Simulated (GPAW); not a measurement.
System: CuI, space group P4/nmm (No. 129).

Input file:
```
from ase import Atoms
from ase.eos import EquationOfState
from ase.io import Trajectory
from ase.units import GPa
from ase.parallel import parprint
from gpaw import GPAW, PW, setup_paths

setup_paths.insert(0, '.')

atoms = Atoms(['I', 'I', 'Cu', 'Cu'],
              cell=[[4.09019619, 0.0, 0.0],
                    [0.0, 4.09019619, 0.0],
                    [0.0, 0.0, 6.55145804]],
              scaled_positions=[[0.0, 0.5, 0.74303436],
                                [0.5, 0.0, 0.25696564],
                                [0.0, 0.0, 0.0],
                                [0.5, 0.5, 0.0]],
              pbc=True)

traj = Trajectory('eos.traj', 'w')
volumes, energies = [], []
for x in [0.94, 0.96, 0.98, 1.0, 1.02, 1.04, 1.06]:
    a = atoms.copy()
    a.set_cell(atoms.cell * x**(1 / 3), scale_atoms=True)
    calc = GPAW(mode=PW(600),
                xc='PBEsol',
                kpts={'size': (7, 7, 4), 'gamma': True},
                occupations={'name': 'fermi-dirac', 'width': 0.05},
                nbands=34,
                convergence={'density': 1e-05, 'energy': 1e-05},
                maxiter=150,
                txt=f'eos-{x:.2f}.txt')
    a.calc = calc
    energies.append(a.get_potential_energy(force_consistent=True))
    volumes.append(a.get_volume())
    p = -a.get_stress()[:3].mean() / GPa
    calc.write(f'eos-{x:.2f}.gpw')
    traj.write(a)
    parprint(f'{x:.2f} {volumes[-1]:10.4f} A^3 {energies[-1]:14.6f} eV {p:9.3f} GPa', flush=True)

v0, e0, B = EquationOfState(volumes, energies, eos='birchmurnaghan').fit()
parprint(f'V0 = {v0:.4f} A^3, E0 = {e0:.6f} eV, B0 = {B / GPa:.2f} GPa')
```

Command:
```bash
gpaw-setup -f PBEsol Cu I
OMP_NUM_THREADS=1 mpirun -n 4 gpaw python run.py
```

Method: PAW DFT in plane waves, on a grid or in atomic orbitals, no spin polarisation; energies at scaled volumes of the given cell, shape and fractions fixed, counted from the fit's minimum, third-order Birch-Murnaghan fit (GPAW 26.7.0). Level: PBEsol.

k mesh 7×7×4; occupations Fermi–Dirac; smearing width 0.05 eV; potentials PAW data sets made by gpaw setup for the functional; wave cutoff 600 eV; program settings basis pw.

Describe the result: the energy and pressure against volume. The volume takes the values 25.76, 26.30, 26.85, 27.40, 27.95, 28.50, 29.05 Å³/atom.

A third-order Birch–Murnaghan fit gives V0 = 26.89 Å³/atom, B0 = 48.8 GPa and B′ = 5.2. The energy is 7.93 meV/atom at volume 25.76 Å³/atom and 22.47 meV/atom at 29.05 Å³/atom; the lowest computed point is at volume 26.85 Å³/atom (0.01 meV/atom). The pressure falls from 2.28 GPa at volume 25.76 Å³/atom to −3.14 GPa at 29.05 Å³/atom, and changes sign near 26.85 Å³/atom.

```csv
volume (Å³/atom),energy (meV/atom),pressure (GPa)
25.76,7.93,2.28
26.30,2.02,1.07
26.85,0.01,0.00
27.40,1.43,-0.94
27.95,5.88,-1.77
28.50,13.00,-2.50
29.05,22.47,-3.14
```

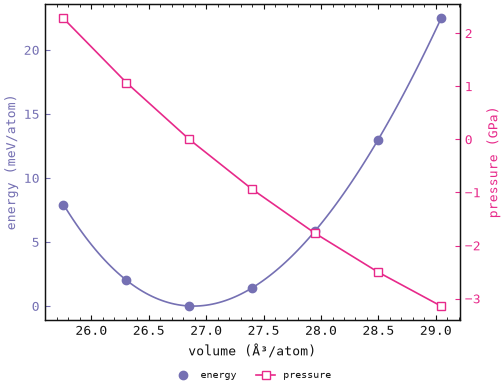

Keep in mind: the atomic fractions, and in a volume scan the shape, are frozen while scaling, which makes layered, chain and framework solids too stiff.

The PBEsol equation of state behind this (4 atoms in its input) needed 3.7 min of wall time on 4 MPI ranks of Arm Neoverse N1. The host was shared with other jobs.
